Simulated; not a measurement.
Consider Na.

```xyz
4
Lattice="3.7004 0.0000 0.0000 -1.8502 3.2046 0.0000 0.0000 0.0000 12.0358" Properties=species:S:1:pos:R:3 pbc="T T T"
Na    1.8502    1.0682    9.0269
Na    0.0000    0.0000    6.0179
Na    0.0000    2.1364    3.0090
Na    0.0000    0.0000    0.0000
```

Space group P6₃/mmc; a cell that goes back to a database of computed crystals (as listed there, or changed since), not necessarily the ambient phase.

Level of theory: Kohn-Sham DFT of a periodic cell, PBEsol, built-in PAW.

**What will maps of the valence pseudo-density and electron localisation function show?**

Na–Na (3.70 Å): ρ is about 0.03 e/Å³ halfway; the ELF is about 0.45 at the midpoint.

**Metal or insulator at this level of theory?**

It is metallic or semimetallic at this level of theory: no gap opens.

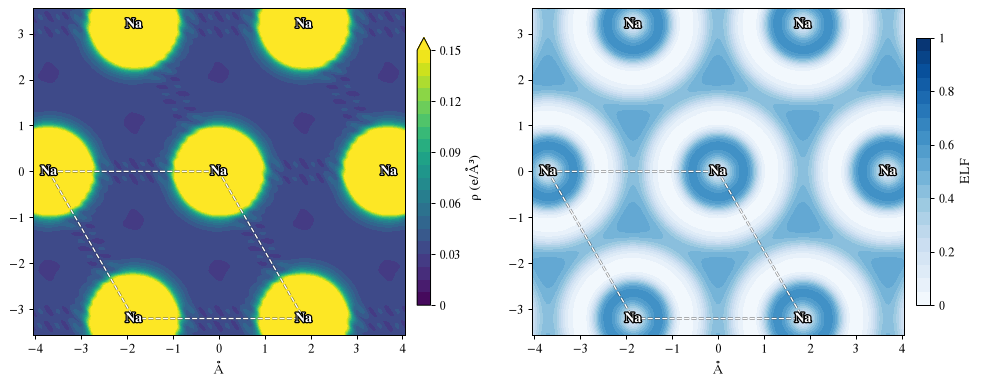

Computed valence pseudo-density and electron localisation function on the (001) plane of the conventional cell, in this order. 

Core electrons are frozen (PAW), and the valence fields are smoothed inside the atomic spheres.

The PBEsol single point behind this (4 atoms in its input) took 1.6 s (wall time) on 2 threads of Arm Neoverse V2, with a peak memory of 0.35 GiB. The command was `dft run input.yaml --threads 2 --pin off --max-ram 5632MiB --backend cpu --events-out ev --progress --plain --runs-dir out`. The host was shared, and the program was a development build.
